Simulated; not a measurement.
# Geometry relaxation of HfO2 (part 2 of 2)

HfO2 (slab, 6 atoms in the cell); DFT PBE+D3(BJ), scalar-relativistic, plane waves, PAW, PAW set soft_1, no spin polarisation; cutoff 420 eV, 9×9×1 k-mesh, Gaussian smearing of 0.05 eV. The structure derives from an entry of the Crystallography Open Database. The input holds or restrains some coordinates.

Geometry of the input (Å; fractional positions):
```
3.5874  0.0000  0.0000
-1.7937  3.1068  0.0000
0.0000  0.0000  18.3937
O  0.0000  0.0000  0.3806
Hf 0.6667  0.3333  0.4204
O  0.3333  0.6667  0.4602
O  0.6667  0.3333  0.5398
Hf 0.3333  0.6667  0.5796
O  0.0000  0.0000  0.6194
```

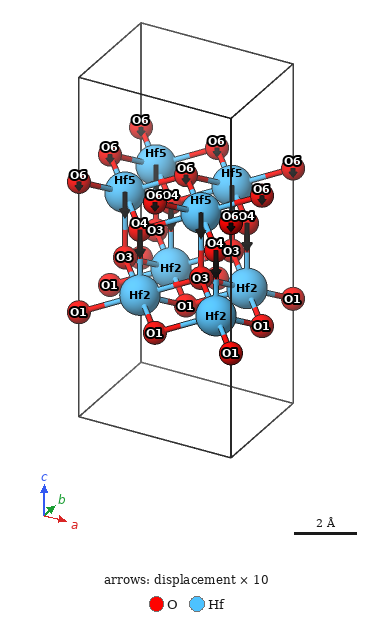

Fig. 1: The starting structure with the displacements as black arrows, magnified 10 times (ball-and-stick view of the 2 × 2 repeat of the cell, with the vacuum cut short, seen slightly off an axis). After 3 geometry steps the energy has fallen by 14.3 meV per atom. Largest force component left free by the constraints: 1.1 eV/Å at the start, 0.01 eV/Å at the end. O4 moves most: 0.100 Å. Largest moves by element: O 0.100 Å, Hf 0.091 Å. The cell stays as it was. Among the contacts that change: Hf2–O4 2.197 → 2.097 Å, O3–Hf5 2.197 → 2.106 Å, Hf5–O6 2.197 → 2.217 Å. (Atoms are counted from 1 in the order of the input.)

```
WARN: The output density's exchange-correlation potential varies sharply where the density is thin. Do not read a vacuum level from v_tot or v_xc, or from such a field of the output density. On a cell that repeats whose density bears no net charge and no dipole along the vacuum's axis use v_es (v_loc + v_h of the components); under efield.dipole_correction with no amplitude use v_es + v_field, which holds any external_charges[].barrier, or the levels of the report's work_function block, which leave it out; under a non-zero efield.amplitude the vacuum is tilted and has no level; on a cell that repeats and bears such a dipole with no correction it is tilted too, and efield.dipole_correction with no amplitude gives each side of its ramp a level where efield: is served; in a cell that repeats whose density bears a net charge (total_charge, or a fill off its count) it is curved and has none; of a slab under crystal.periodic whose density bears no net charge use v_es, which has a level on each side, short of where the two are joined; of another it falls or rises all the way out and has none; of a slab beside external_charges read slab_vacuum_level instead, which it has where they leave it neutral. The grid or the basis barely resolves most such structure, and the values can differ between equally converged runs; as a rule a tighter scf.convergence.dr2_threshold does not remove it. Where the density itself ripples (under the LDA too) a higher basis.ecutwfc lessens it. The files hold the spikes' plane waves up to the density's cutoff. Files: v_tot_of_output_density and the like, and their columns of v_z.tsv (output.write_potential); v_xc_of_output_density and the like, and their columns of v_comp_z.tsv (output.write_potential_components). Measured: with its Gaussian average of σ = 0.25 Å subtracted twice, the exchange-correlation potential is over 0.1 eV at 1 of the grid points where the equally averaged density (valence and model cores) is under 1e-3 e/Å³, and 0.197 eV at the most among them, at an averaged density of 1.1e-7 e/Å³. See output.write_potential in the manual, Limitations
SCF converged after 7 iterations
Free energy (F): -33724.278554 eV
Harris-Foulkes:  -33724.278554 eV  (|F-HF|=2.75e-9)
Internal energy: -33724.278554 eV  (E = F + TS)
E sigma→0 (E₀):  -33724.278554 eV
Fermi energy:    2.288185 eV
Dipole field:    D = -0.019394 V/Å  (p = -0.021972 e·Å, saw-weighted, corrected)
Work function:   Φ+ = 4.6119 eV   Φ− = 4.2551 eV
Levels:          The Fermi level and band energies are counted from a zero that moves with the ramp; work functions are not
--- Per-component energies (eV) ---
  E_band       = -1076.391381
  E_kinetic    = 1476.773931
  E_local      = -86749.015190  (includes V_loc(G=0)·N_el)
  E_nonlocal   = 335.731552
  E_hartree    = 42512.526336
  E_xc         = -816.640386
  E_vxc        = -871.399643  (∫ρ·V_xc dr)
  E_paw        = -16047.540197  (= ΣΔE_a)
  E_vpaw       = -293.484608  (= ΣTr[D̂ρ^β])
  E_aug_tail   = 0.003402  (compensation charges beyond the density's cutoff)
  E_efield     = 0.000213  (sawtooth field / dipole correction)
  E_vefield    = -0.060647  (∫n·V_field dr)
  E_ewald      = 25564.780132
  E_disp       = -0.898347  (pairwise vdW)
  E_smearing   = -0.000000  (= −TS)
  E_closure    = -0.000000  (closes the sum)
  Σ components = -33724.278554   (vs F -33724.278554, Δ=0.00e0)
--- Forces (eV/Å), atoms counted from 1 ---
  atom   1  O     -0.00000000    -0.00000000    -0.59678552
  atom   2  Hf    -0.00000000    -0.00000000     0.34275014
  atom   3  O     -0.00000000    -0.00000000     0.25150636
  atom   4  O      0.00000000     0.00000000    -0.00189507
  atom   5  Hf     0.00000000     0.00000000     0.01028811
  atom   6  O      0.00000000     0.00000000    -0.00577125
  max |Σ_I F_I| component: 9.28e-5 eV/Å
--- Band table (eV; the first three rows and the last of 12) ---
  k-point 0: bands = ["-60.7910", "-60.7555", "-29.7184", "-29.4337", "-29.2617", "-29.2617", "-29.2163", "-29.2163", "-17.8966", "-16.9853", "-15.4496", "-15.3698", "-10.6787", "-10.6755", "-10.6755", "-10.6595", "-10.6595", "-10.6461", "-10.6331", "-10.6331", "-10.6143", "-10.6143", "-10.5895", "-10.5428", "-10.5323", "-10.4261", "-4.5966", "-4.5966", "-4.1288", "-3.7737", "-3.7737", "-2.1061", "-1.2011", "-1.0382", "-0.7910", "-0.7910", "-0.3057", "-0.3057", "4.5203", "4.5203", "4.8268", "4.9651", "4.9651", "5.4961", "6.7014", "7.1407"]
  k-point 1: bands = ["-60.7899", "-60.7545", "-29.7079", "-29.4417", "-29.2951", "-29.2696", "-29.2550", "-29.2226", "-17.7770", "-16.8835", "-15.5090", "-15.4271", "-10.6778", "-10.6739", "-10.6728", "-10.6613", "-10.6590", "-10.6447", "-10.6323", "-10.6302", "-10.6160", "-10.6139", "-10.5931", "-10.5467", "-10.5421", "-10.4512", "-4.5102", "-4.3972", "-4.2457", "-3.6059", "-3.4942", "-2.5043", "-1.2639", "-1.0630", "-1.0029", "-0.6230", "-0.3614", "-0.2858", "4.5333", "4.6166", "4.9090", "5.1375", "5.1743", "5.6630", "6.8943", "7.1938"]
  k-point 2: bands = ["-60.7871", "-60.7520", "-29.6831", "-29.4791", "-29.3681", "-29.3413", "-29.2894", "-29.2387", "-17.4798", "-16.6592", "-15.6461", "-15.5218", "-10.6765", "-10.6708", "-10.6698", "-10.6596", "-10.6571", "-10.6420", "-10.6311", "-10.6255", "-10.6153", "-10.6125", "-10.6015", "-10.5646", "-10.5558", "-10.5031", "-4.4357", "-4.2918", "-3.8911", "-3.3940", "-3.1422", "-2.8451", "-1.6055", "-1.3502", "-0.9221", "-0.4786", "-0.4120", "-0.2508", "4.6571", "4.9039", "4.9243", "5.4434", "5.5850", "5.9155", "7.3120", "7.4815"]
  k-point 11: bands = ["-60.7803", "-60.7459", "-29.6003", "-29.5918", "-29.4877", "-29.4257", "-29.3969", "-29.3837", "-16.7077", "-16.6469", "-15.6111", "-15.4640", "-10.6765", "-10.6762", "-10.6687", "-10.6449", "-10.6417", "-10.6357", "-10.6278", "-10.6240", "-10.6216", "-10.6176", "-10.5923", "-10.5918", "-10.5793", "-10.5760", "-4.7158", "-4.3038", "-4.2817", "-2.9143", "-2.8390", "-1.7804", "-1.4614", "-1.4478", "-0.7666", "-0.6114", "-0.5791", "-0.2409", "5.1013", "5.1539", "5.1577", "5.7924", "6.1765", "6.2292", "7.7238", "7.8322"]
--- Relaxed structure (4 steps of the walk, 4 accepted, 0 SCFs on fresh bases) ---
  F+E_penalty+E_count = -33724.27855434 eV   max|allowed force component| = 1.029e-2 eV/Å
  atoms:
    - { symbol: O, position: [0.0, 0.0, 0.3805649747] }
    - { symbol: Hf, position: [0.6666666666666666, 0.33333333333333337, 0.4203766498] }
    - { symbol: O, position: [0.33333333333333326, 0.6666666666666667, 0.4601883249] }
    - { symbol: O, position: [0.6666666666666666, 0.33333333333333337, 0.5343907461958669] }
    - { symbol: Hf, position: [0.33333333333333326, 0.6666666666666667, 0.574696828752635] }
    - { symbol: O, position: [-5.595137257207572e-33, -2.314308900428456e-33, 0.6176693567355529] }
```

**Trajectory as extended XYZ (Å, eV, eV/Å), 4 frames, from step=1 to step=4**
```
6
Lattice="3.5874 0.0000 0.0000 -1.7937 3.1068 0.0000 0.0000 0.0000 18.3937" Properties=species:S:1:pos:R:3:forces:R:3 step=1 energy=-33724.19286
O     0.0000    0.0000    7.0000    0.0000   0.0000  -0.6831
Hf    1.7937    1.0356    7.7323    0.0000   0.0000   1.1283
O     0.0000    2.0712    8.4646    0.0000   0.0000   0.8023
O     1.7937    1.0356    9.9291    0.0000   0.0000  -0.8022
Hf    0.0000    2.0712   10.6614    0.0000   0.0000  -1.1283
O     0.0000    0.0000   11.3937    0.0000   0.0000   0.6831
6
Lattice="3.5874 0.0000 0.0000 -1.7937 3.1068 0.0000 0.0000 0.0000 18.3937" Properties=species:S:1:pos:R:3:forces:R:3 step=2 energy=-33724.25963
O     0.0000    0.0000    7.0000    0.0000   0.0000  -0.6246
Hf    1.7937    1.0356    7.7323    0.0000   0.0000   0.5973
O     0.0000    2.0712    8.4646    0.0000   0.0000   0.4209
O     1.7937    1.0356    9.8602    0.0000   0.0000  -0.2182
Hf    0.0000    2.0712   10.5980    0.0000   0.0000   0.3294
O     0.0000    0.0000   11.4397    0.0000   0.0000  -0.5036
6
Lattice="3.5874 0.0000 0.0000 -1.7937 3.1068 0.0000 0.0000 0.0000 18.3937" Properties=species:S:1:pos:R:3:forces:R:3 step=3 energy=-33724.27745
O     0.0000    0.0000    7.0000    0.0000   0.0000  -0.6068
Hf    1.7937    1.0356    7.7323    0.0000   0.0000   0.4323
O     0.0000    2.0712    8.4646    0.0000   0.0000   0.3243
O     1.7937    1.0356    9.8392    0.0000   0.0000  -0.0672
Hf    0.0000    2.0712   10.5809    0.0000   0.0000  -0.0013
O     0.0000    0.0000   11.3796    0.0000   0.0000  -0.0811
6
Lattice="3.5874 0.0000 0.0000 -1.7937 3.1068 0.0000 0.0000 0.0000 18.3937" Properties=species:S:1:pos:R:3:forces:R:3 step=4 energy=-33724.27855
O     0.0000    0.0000    7.0000    0.0000   0.0000  -0.5968
Hf    1.7937    1.0356    7.7323    0.0000   0.0000   0.3427
O     0.0000    2.0712    8.4646    0.0000   0.0000   0.2515
O     1.7937    1.0356    9.8294    0.0000   0.0000  -0.0019
Hf    0.0000    2.0712   10.5708    0.0000   0.0000   0.0103
O     0.0000    0.0000   11.3612    0.0000   0.0000  -0.0058
```

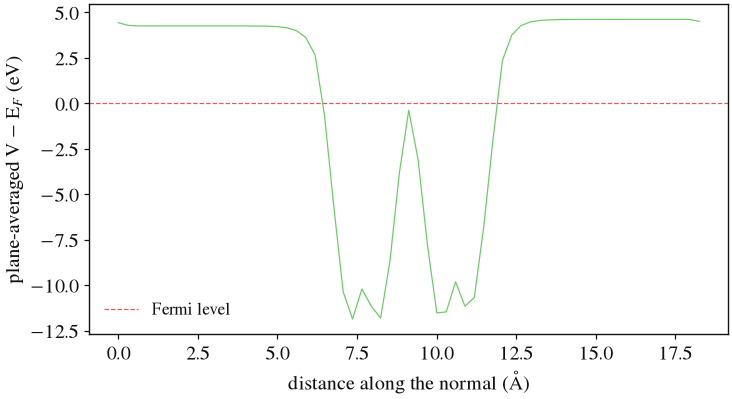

Fig. 2: Plane average of the electrostatic potential energy of an electron across the cell, from the Fermi level. The vacuum level lies 4.61 eV above the Fermi level on the upper side and 4.26 eV on the lower.

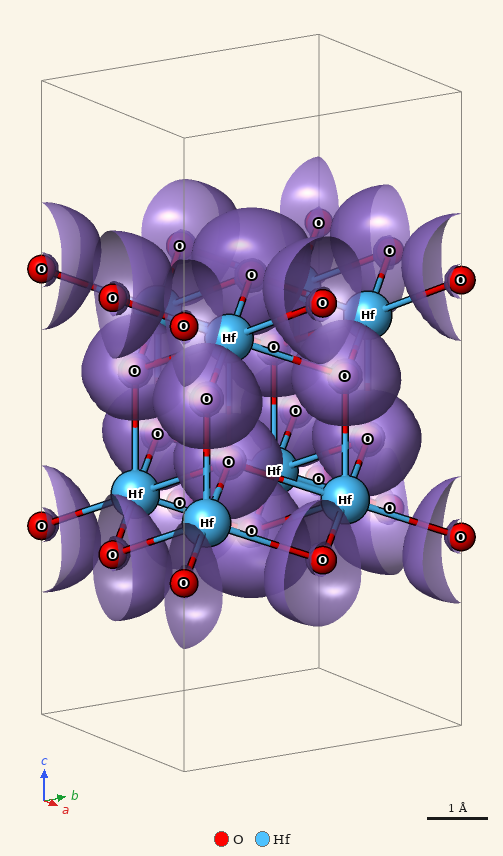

Fig. 3: Isosurface of the ELF at 0.6 (purple), seen slightly off an axis. Only the valence region is drawn (cores and ρ < 0.01 e/Å³ removed). Sticks mark near contacts. Values along some short contacts: Hf–O (2.10 Å): the ELF peaks at about 0.85 in the valence shell of O, 0.6 Å from its nucleus, and drops to about 0.20 between the two atoms. Hf–O (2.20 Å): the ELF peaks at about 0.85 in the valence shell of O, 0.6 Å from its nucleus, and drops to about 0.15 between the two atoms. In a PAW calculation such maps are meaningful between the atoms, not at the nuclei.

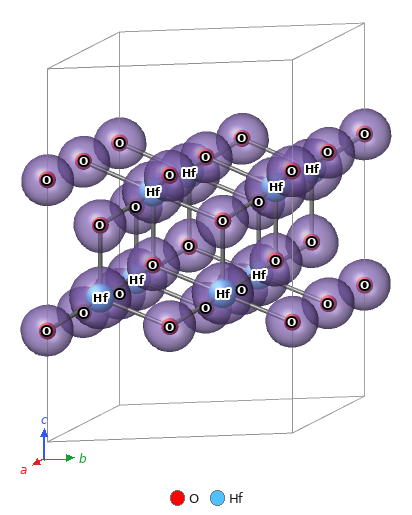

Fig. 4: Isosurface of the valence pseudo-density at 1 e/Å³ (purple), seen slightly off an axis. Sticks mark near contacts. At this value the density breaks into separate islands; it holds about 80 % of the electrons treated as valence (semicore included). It is pinched off along the Hf–O (2.10 Å) and Hf–O (2.20 Å) contacts. On the grid the lowest density along these lines, outside the cores, is 0.69 e/Å³ (Hf–O, 2.10 Å) and 0.53 e/Å³ (Hf–O, 2.20 Å).

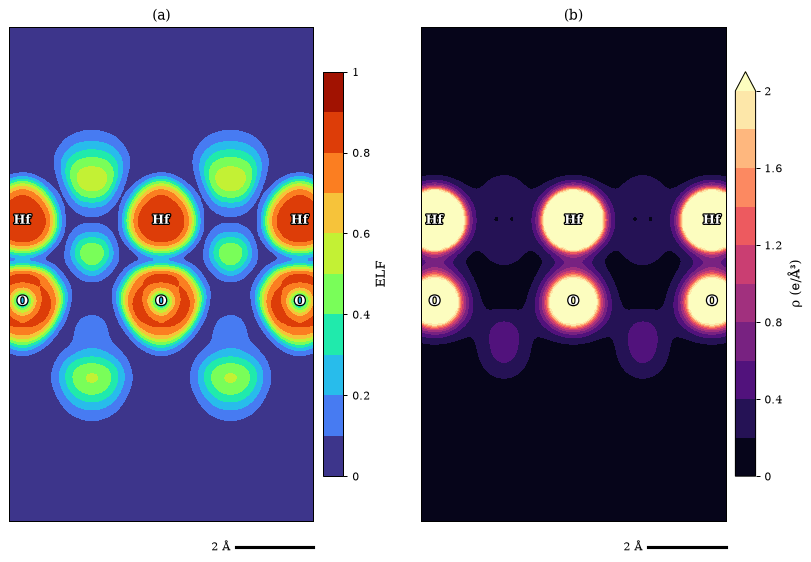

Fig. 5: (a) electron localisation function; (b) valence pseudo-density on the (100) plane of the calculation cell, a cut from vacuum to vacuum. Atoms in the plane: O and Hf. Hf–O (2.11 Å): the density is about 0.68 e/Å³ at the midpoint; the ELF peaks at about 0.85 in the valence shell of O, 0.6 Å from its nucleus, and drops to about 0.20 between the two atoms. The density dies away to nearly zero in the vacuum. The strong features right at Hf lie inside the PAW spheres (semicore, d or f shells) and say nothing about bonding.

Timing: a run of the PBE+D3(BJ) relaxation behind this (6 atoms in its input) took 66 s of wall time on one thread of Arm Neoverse V2, with a peak memory of 0.42 GiB. Command: `dft run input.yaml --threads 1 --pin off --max-ram 3072MiB --backend cpu --events-out ev --progress --plain --runs-dir out`. The host was shared, and the program was a development build.
